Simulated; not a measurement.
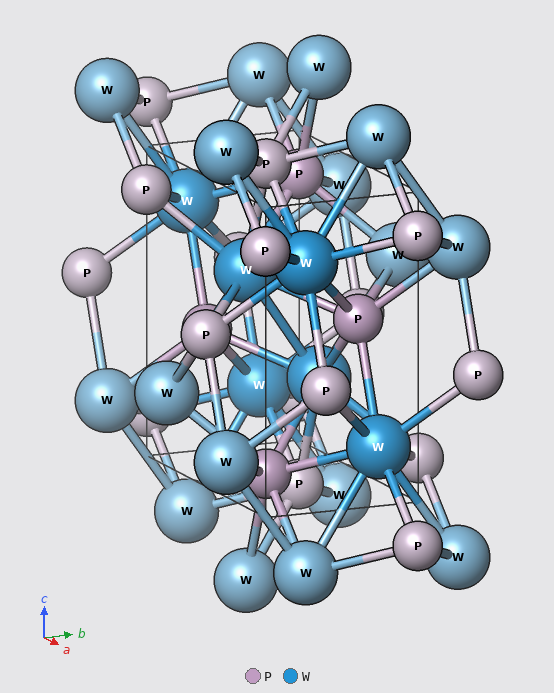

Crystal structure, ball-and-stick style, seen slightly off an axis. The edges of the conventional unit cell are marked. Every bond is drawn to its end, so some atoms lie outside the box, in fainter colours.

PW, space group Pnma (No. 62), a = 5.757 Å, b = 3.268 Å, c = 6.252 Å, α = 90.00°, β = 90.00°, γ = 90.00°. Provenance: a structure as deposited in the Crystallography Open Database. Earlier steps of the study may have refined or changed the cell and positions. It went into a calculation with the program.

This one geometry was computed with an electronic-structure code (DFT, plane waves, PAW) at four levels of theory: PBE with spin-orbit coupling, r2SCAN, PBE and PBEsol.

Which level gives the highest pressure at this volume, and what does that say about its equilibrium volume?

Answer. Highest: PBE with spin-orbit coupling (0.0 GPa) and PBE (0.0 GPa), which points to the largest equilibrium volume. Lowest, with the smallest volume: PBEsol (-6.6 GPa). Levels within 0.5 GPa of each other can't be told apart.

How does the band gap change with the level of theory?

Answer. All levels give a metal.

Collect the results in a table.

Answer.
| level | cutoff (eV) | k-mesh of the run's cell | gap (eV) | pressure (GPa) |
| --- | --- | --- | --- | --- |
| PBE with spin-orbit coupling | 420 | 6×12×6 | metal | 0.0 |
| r2SCAN | 500 | 6×12×6 | metal | -3.2 |
| PBE | 420 | 6×12×6 | metal | 0.0 |
| PBEsol | 420 | 6×12×6 | metal | -6.6 |

Gaps are taken on the k-mesh, the band path or extra points of each run.

Wall-clock times with 8 atoms in the input: PBEsol single point, 2.1 min; PBE single point, 2.1 min; r2SCAN single point, 3.4 min; PBE single point with spin-orbit coupling, 5.8 min. They ran on 2 threads of Arm Neoverse V1. Launch command: `dft run input.yaml --threads 2 --pin off --max-ram 5120MiB --backend cpu --events-out ev --progress --plain --runs-dir out`. The times give a sense of scale, and aren't a controlled comparison. The hosts were shared with other jobs. The program was a development build.
